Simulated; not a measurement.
Run report: ZrO₂, GW calculation

ZrO₂ (3 atoms in the cell), computed with DFT, PBE, plane waves, PAW, no spin polarisation.

The structure derives from an entry of the Crystallography Open Database. The geometry comes from this level: r2SCAN. It belongs to a series of runs on one base structure; here: G0W0 settings.

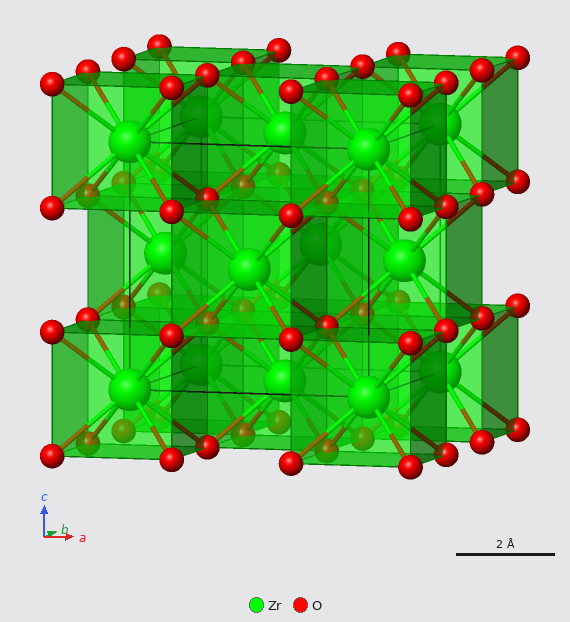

**Figure 1.** The structure as given in the input (polyhedral view of the cell 4 times as large as that of the calculation, set on its symmetry axes, seen slightly off an axis; polyhedra are completed across the faces of the cell). An atom can appear more than once, as a periodic image.

Input file
```yaml
crystal:
  lattice:
    - [0.0, 2.5447136188, 2.5447136188]
    - [2.5447136188, 0.0, 2.5447136188]
    - [2.5447136188, 2.5447136188, 0.0]
  atoms:
    - { symbol: Zr, position: [0.0, 0.0, 0.0] }
    - { symbol: O, position: [0.25, 0.25, 0.25] }
    - { symbol: O, position: [0.75, 0.75, 0.75] }
kpoints:
  mp_grid: { grid: [4, 4, 4] }
hamiltonian:
  xc: pbe
scf:
  occupations: { method: fixed }
gw:
  n_empty_bands: 90
  ecut_chi: 60
  qp_bands: [v1, c1]
  qp_kpoints: band_edges
  screening: { model: contour_deformation }
```

Machine: 4 threads of Arm Neoverse N1, 98 GiB of memory available, shared host.

Run as:
```bash
dft run input.yaml --threads 4 --pin off --max-ram 3686MiB --backend cpu --events-out ev --progress --plain --runs-dir out
```

What the program printed
```
Engine: dft, aarch64-unknown-linux-gnu
Pseudopotentials: kind: paw
Pseudopotential: Zr, paw, valence charge 12, recommended cutoff 420 eV (normal), Zr.paw
Pseudopotential: O, paw, valence charge 6, recommended cutoff 420 eV (normal), O.paw
Functional definition: PBE
  parameter kappa = 0.804
  parameter beta = 0.06672455060314922
  exchange = pbe_x(kappa = kappa, mu = beta*pi^2/3)
  correlation = pbe_c(beta = beta)
Crystal: 3 atoms, lattice volume = 32.957 Å³
Basis set: ecut = 420 eV, 645 PW (Γ)
Bands: 16, of which v1, the nominal top of the filled ones, is band 12 counted from 1 (11 counted from 0)
Symmetry: 48 space group operations
Space group: Fm-3m (ITA 225), of the structure as read, at distance tolerance 3.2e-5 Å
k-points: 8 of 64
Non-local potential: Zr, projectors of the file, l = 0: 3, l = 1: 2, l = 2: 2, l = 3: 2
Non-local potential: O, projectors of the file, l = 0: 2, l = 1: 2, l = 2: 1
PAW form: soft (Blöchl's): semilocal exchange-correlation on the pseudo side does not see the compensation charge
PAW one-centre angular grid: Zr, 590 points (default); XC on 64 Gauss nodes
PAW one-centre angular grid: O, 110 points (default); XC on 64 Gauss nodes
Initial density: superposition of atomic densities (neutral atoms: chi_scale 0, normalization atom), corrected by the library's trained network
Initial wavefunctions: pseudopotential atomic-orbital guess
Functional: x = pbe(κ = 0.804, μ = 0.2195149727645171), c = pbe(β = 0.06672455060314922)
SCF iter   1: F=—  HF=-5323.813996 eV  |F-HF|=—  |Δ(HF+E_count)|=         —  Δρ=2.19e-3  dr2=1.05e-3  ethr=1.77e-3  ⟨swp⟩=4.0  Hψ=558  notcnv=0  defer=16
preconditioner: auto → none  [insulator: Δε(μ)=3.393 eV  Ē_g=17.283 eV  n_scr=14 (ndim 8)  ℏωp=30.3 eV  f_vac=0.022  ε∞_Penn≈4.1]
SCF iter   2: F=—  HF=-5323.813555 eV  |F-HF|=—  |Δ(HF+E_count)|=   4.41e-4  Δρ=1.48e-3  dr2=5.53e-4  ethr=4.36e-6  ⟨swp⟩=2.0  Hψ=303  notcnv=0  defer=16
SCF iter   3: F=—  HF=-5323.813450 eV  |F-HF|=—  |Δ(HF+E_count)|=   1.05e-4  Δρ=5.78e-4  dr2=1.85e-5  ethr=2.31e-6  ⟨swp⟩=2.0  Hψ=191  notcnv=0  defer=16
SCF iter   4: F=—  HF=-5323.813504 eV  |F-HF|=—  |Δ(HF+E_count)|=   5.35e-5  Δρ=1.41e-4  dr2=1.16e-6  ethr=7.72e-8  ⟨swp⟩=2.0  Hψ=217  notcnv=0  defer=3
iter 5 did not close the SCF: its close was put off for the readings that it lacked (scf_convergence_deferred on its scf_iter line)
SCF iter   5: F=-5323.813509 eV  HF=-5323.813509 eV  |F-HF|=3.21e-8  |Δ(HF+E_count)|=   5.60e-6  Δρ=1.12e-5  dr2=8.34e-9  ethr=4.82e-9  ⟨swp⟩=2.0  Hψ=224  notcnv=0  defer=5
SCF iter   6: F=-5323.813509 eV  HF=-5323.813509 eV  |F-HF|=5.73e-11  |Δ(HF+E_count)|=   3.67e-8  Δρ=1.20e-6  dr2=3.10e-10  ethr=3.47e-11  ⟨swp⟩=3.2  Hψ=515  notcnv=0
SCF 1 converged in 6 iterations: F = -5323.813509 eV  dr2 = 3.10e-10
  greatest PAW one-centre occupation: 0.995 electrons in one spin orbital (limit 2), on the Zr atom at site 0 (counted from 0), in its partial waves of l = 0
```

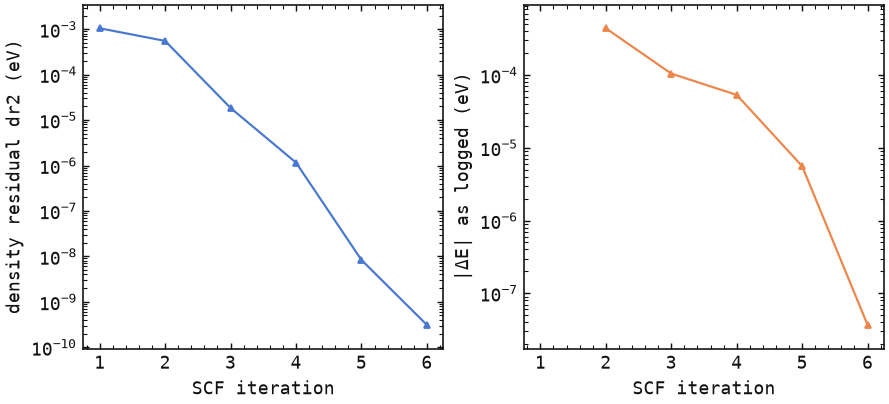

**Figure 2.** Convergence of the self-consistent field: density residual dr2 and size of the energy change against the SCF iteration. The residual falls at every step.

```
NSCF: frozen V_eff on 8 k-points
G₀W₀ screening: q 1/8
G₀W₀ screening: q 2/8 (q-point 5)
G₀W₀ screening: q 3/8 (q-point 6)
G₀W₀ screening: q 4/8 (q-point 2)
G₀W₀ screening: q 5/8 (q-point 4)
G₀W₀ screening: q 6/8 (q-point 8)
G₀W₀ screening: q 7/8 (q-point 3)
G₀W₀ screening: q 8/8 (q-point 7)
G₀W₀ self-energy: k 1/6
G₀W₀ self-energy: k 2/6
G₀W₀ self-energy: k 3/6
G₀W₀ self-energy: k 4/6
G₀W₀ self-energy: k 5/6
G₀W₀ self-energy: k 6/6
NSCF: frozen V_eff on 1 k-points
SCF converged after 6 iterations
Free energy (F): -5323.813509 eV
Harris-Foulkes:  -5323.813509 eV  (|F-HF|=5.73e-11)
Internal energy: -5323.813509 eV  (E = F + TS)
E sigma→0 (E₀):  -5323.813509 eV
Fermi energy:    12.157908 eV
--- Per-component energies (eV) ---
  E_band       = -60.698618
  E_kinetic    = 688.032340
  E_local      = -1139.759903  (includes V_loc(G=0)·N_el)
  E_nonlocal   = 171.145394
  E_hartree    = 376.461189
  E_xc         = -312.140868
  E_vxc        = -383.086339  (∫ρ·V_xc dr)
  E_paw        = -3268.850949  (= ΣΔE_a)
  E_vpaw       = -149.957282  (= ΣTr[D̂ρ^β])
  E_aug_tail   = 0.005026  (compensation charges beyond the density's cutoff)
  E_ewald      = -1838.705737
  E_smearing   = -0.000000  (= −TS)
  E_closure    = 0.000000  (closes the sum)
  Σ components = -5323.813509   (vs F -5323.813509, Δ=0.00e0)
--- Band table (eV; the first three rows and the last of 8) ---
  k-point 0: bands = ["-35.9216", "-13.7411", "-13.7411", "-13.7411", "-6.0414", "-3.4795", "6.9250", "6.9250", "6.9250", "11.6249", "11.6249", "11.6249", "15.5186", "15.5186", "18.7410", "21.5255"]
  k-point 1: bands = ["-35.8982", "-14.1048", "-13.7764", "-13.7764", "-5.3565", "-3.9148", "7.4449", "7.4449", "8.3311", "10.5254", "10.8587", "10.8587", "16.2119", "16.2119", "18.9850", "20.8737"]
  k-point 2: bands = ["-35.8746", "-14.4262", "-13.8113", "-13.8113", "-5.0800", "-3.8334", "7.9414", "7.9414", "9.6303", "9.6839", "10.5172", "10.5172", "16.1554", "16.1554", "18.2427", "20.6221"]
  k-point 7: bands = ["-35.8590", "-14.2106", "-14.2106", "-13.9198", "-4.2898", "-4.2898", "7.4172", "7.5010", "9.7807", "9.7807", "10.7801", "11.9563", "16.6040", "16.7418", "18.4491", "18.4491"]
--- G₀W₀: contour deformation, 6 samples at zero and on the imaginary axis and 1 off it, 64 q-points, 90 empty bands' worth ---
  eigenvalues of the whole cell's RPA ε∞ on this k-mesh (on a slab, of 1 + 4πα/V) = 5.6939, 5.6939, 5.6939; static W/v taken at q = 0 is 0.175627
  bands read: the sum over 102 bands ends inside a degenerate multiplet in 2 slots, whose members it reads at an even weight; the widest, k=0: bands 102 to 104 (counted from 1) at 1/3 each
  gw.qp_kpoints: band_edges: 6 of 8 stored k-points solved, in 1 pass; an edge of the gap read off the rows below is read off those points alone
    valence top: of the k-points left out ik 4 came nearest to being solved in a further pass, in band 12 (counted from 1, as in the quasiparticle table): it holds the edge there only if its correction is more favourable than any solved in that band by at least 1.151 eV; those differ by 0.218 eV
    conduction bottom: of the k-points left out ik 1 came nearest to being solved in a further pass, in band 13 (counted from 1, as in the quasiparticle table): it holds the edge there only if its correction is more favourable than any solved in that band by at least 0.629 eV; those differ by 0.159 eV
    ik  band        ε_KS         Σx   Σc(E_QP)       V_xc       Z   E_QP_lin       E_QP  E_QP is
     0    12     11.6249   -26.1603     4.7723   -21.0435  0.7648    11.2790    11.2805  root
     0    13     15.5186   -10.3887    -5.4666   -16.8849  0.8028    16.5604    16.5482  root
     2    12     10.5172   -25.9394     5.0107   -20.4773  0.7553    10.0627    10.0657  root
     2    13     16.1554   -10.8718    -5.6160   -17.6125  0.7957    17.2962    17.2800  root
     3    12     11.5840   -26.4392     4.8038   -21.3270  0.7639    11.2744    11.2756  root
     3    13     16.1376   -10.5196    -5.7846   -17.4101  0.7944    17.2597    17.2436  root
     5    12     11.5557   -26.4320     4.7628   -21.3836  0.7639    11.2691    11.2701  root
     5    13     15.9660   -10.8151    -5.3256   -17.1919  0.8006    17.0301    17.0171  root
     6    12     12.1579   -26.6727     4.7300   -21.7093  0.7673    11.9240    11.9246  root
     6    13     15.9606   -11.1837    -4.9166   -17.0654  0.7982    16.9362    16.9258  root
     7    12     11.9563   -26.5178     4.7602   -21.4915  0.7661    11.6895    11.6903  root
     7    13     16.6040   -12.2125    -5.0025   -18.3116  0.7872    17.7161    17.7005  root
```

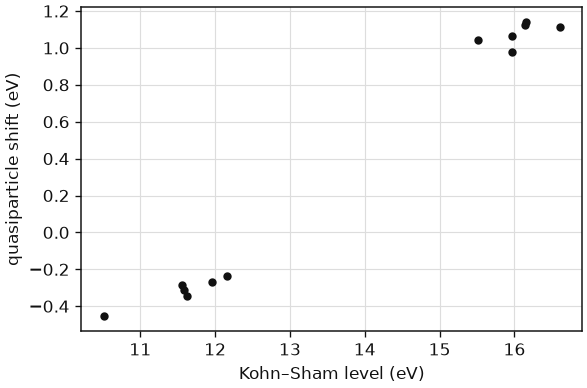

**Figure 3.** Quasiparticle corrections (linearised) against the Kohn–Sham levels, for the bands and k-points computed. On this mesh the gap goes from 3.36 to 4.62 eV.

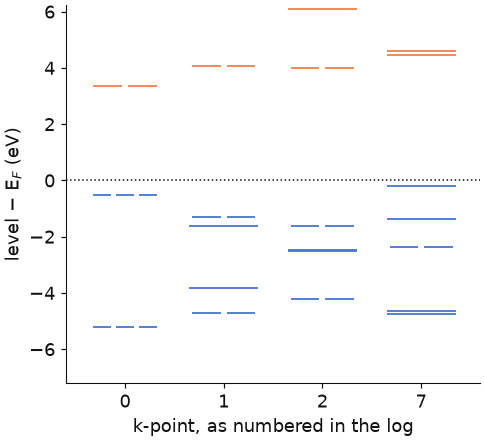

**Figure 4.** Kohn–Sham levels near the Fermi level (dotted) at the few k-points that the log prints; levels within 0.02 eV of each other stand side by side. Among these points the highest filled and lowest empty levels are 3.56 eV apart; the gap on the full mesh, 3.36 eV, has an edge at a point that isn't printed.

Results in brief

| quantity | value |
| --- | --- |
| outcome | converged |
| space group (tolerance 0.01 Å) | Fm-3m (225) |
| electrons treated | 24 |
| free energy | −5323.8135 eV |
| Fermi energy | 12.158 eV |
| gap on the k-point mesh | 3.36 eV |
| quasiparticle gap on the mesh | 4.62 eV |
| wall time | 3.5 s (CPU time 11 s) |
| peak memory | 0.33 GiB |

Remarks

Settings chosen away from the usual ones: G0W0 settings. The GW levels are not extrapolated in basis or mesh.
